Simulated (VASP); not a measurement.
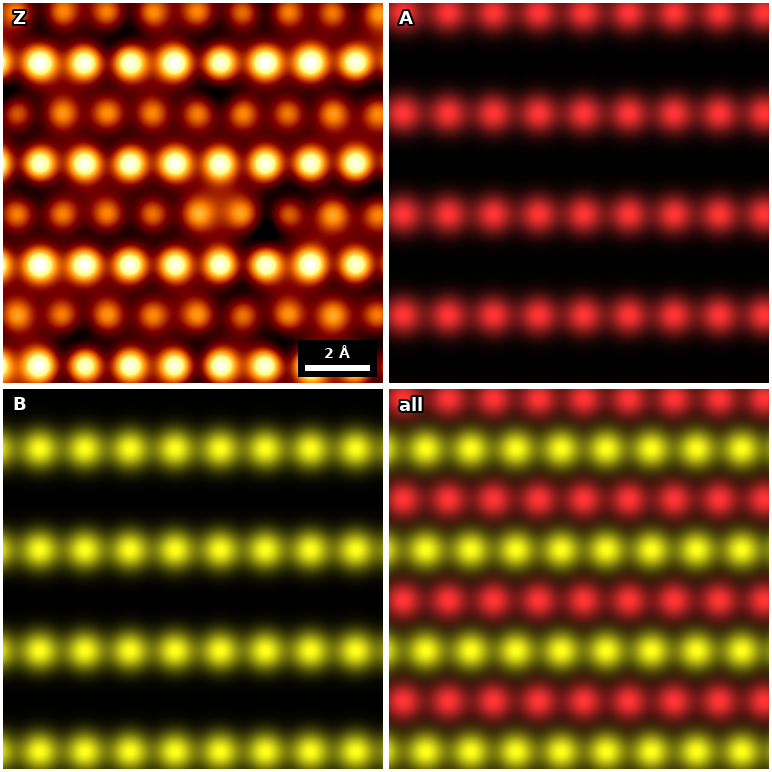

TaRu (Pm-3m, No. 221) along [210]. Panel Z: Simulated incoherent Z contrast: every atom adds Z^1.7 spread by a probe of 0.79 Å full width; channelling and multiple scattering are left out. The probe carries 15 % of its weight in a tail 2.5 times as wide. The display is stretched by a gamma of 0.8; percentages refer to the linear signal. The speckle of an amorphous layer was added. The other panels are simulated element maps (the number of atoms of one element along the beam, blurred by 1.0 Å; each on its own scale, no channelling); the last overlays them. Atomic positions: an entry of the Crystallography Open Database, as set up for an electronic-structure calculation.

```yaml
crystal:
  lattice:
    - [3.18700, 0.00000, 0.00000]
    - [0.00000, 3.18700, 0.00000]
    - [0.00000, 0.00000, 3.18700]
  atoms:
    - { symbol: Ta, position: [0.50000, 0.50000, 0.50000] }
    - { symbol: Ru, position: [0.00000, 0.00000, 0.00000] }
```

**Which element does each lettered map show?**

A: Ru, B: Ta. The projected cell (1.43 × 3.19 Å, 90°) holds 2 columns: 1 of Ta and 1 of Ru. No column is shared by two of the mapped elements.

The PBE single point behind this (2 atoms in its input) needed 15 s of wall time on one MPI rank of Intel Xeon Platinum 8488C (Sapphire Rapids). Command: `mpirun -np 1 vasp_std > vasp.out`. The host was shared with other jobs, which can slow a run.
